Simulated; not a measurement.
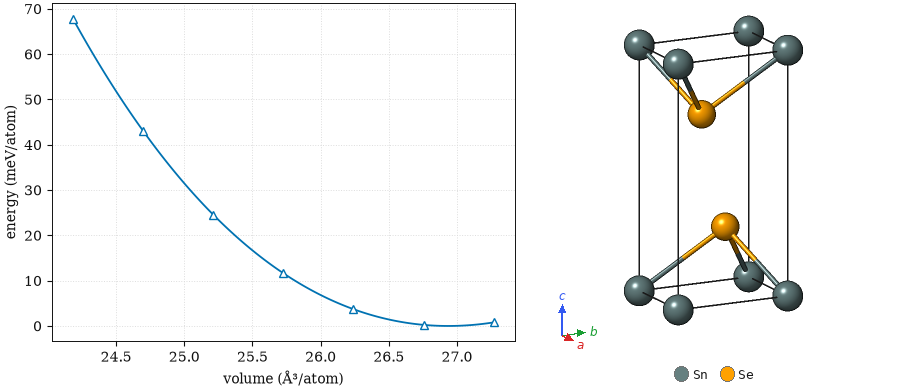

The picture above shows the energy against volume for SnSe₂, space group P-3m1 (No. 164). The conventional cell is drawn beside the plot.

Starting cell:
```cif
data_structure
_symmetry_space_group_name_H-M 'P 1'
_symmetry_Int_Tables_number 1
_cell_length_a 3.8110
_cell_length_b 3.8110
_cell_length_c 6.1360
_cell_angle_alpha 90.000
_cell_angle_beta 90.000
_cell_angle_gamma 120.000
_cell_volume 77.18
loop_
_atom_site_label
_atom_site_type_symbol
_atom_site_fract_x
_atom_site_fract_y
_atom_site_fract_z
_atom_site_occupancy
Sn1 Sn 0.00000 0.00000 0.00000 1
Se1 Se 0.66667 0.33333 0.75100 1
Se2 Se 0.33333 0.66667 0.24900 1
```

How it was computed, with an electronic-structure code: plane-wave DFT, no spin polarisation; energies at scaled volumes of the given cell, shape and fractions fixed, counted from the fit's minimum, third-order Birch-Murnaghan fit. Level: PBE with D3(BJ).

- k mesh: 8×8×5
- occupations: Fermi–Dirac
- smearing width: 0.05 eV
- potentials: built-in PAW
- wave cutoff: 420 eV
- density cutoff: 1680 eV

From this curve and the settings, what does the calculation give for the pressure at the same points?

The pressure falls from 8.74 GPa at volume 24.18 Å³/atom to −0.75 GPa at 27.27 Å³/atom, and changes sign near 26.94 Å³/atom.

| volume (Å³/atom) | pressure (GPa) |
| --- | --- |
| 24.18 | 8.74 |
| 24.70 | 6.70 |
| 25.21 | 4.86 |
| 25.73 | 3.22 |
| 26.24 | 1.75 |
| 26.76 | 0.43 |
| 27.27 | −0.75 |

Caveats: the atomic fractions, and in a volume scan the shape, are frozen while scaling, which makes layered, chain and framework solids too stiff.

Cost: the PBE+D3(BJ) equation of state behind this (3 atoms in its input) took 20 s on 2 threads of Arm Neoverse V1. The host was shared, so the time is rough. The program was a development build.
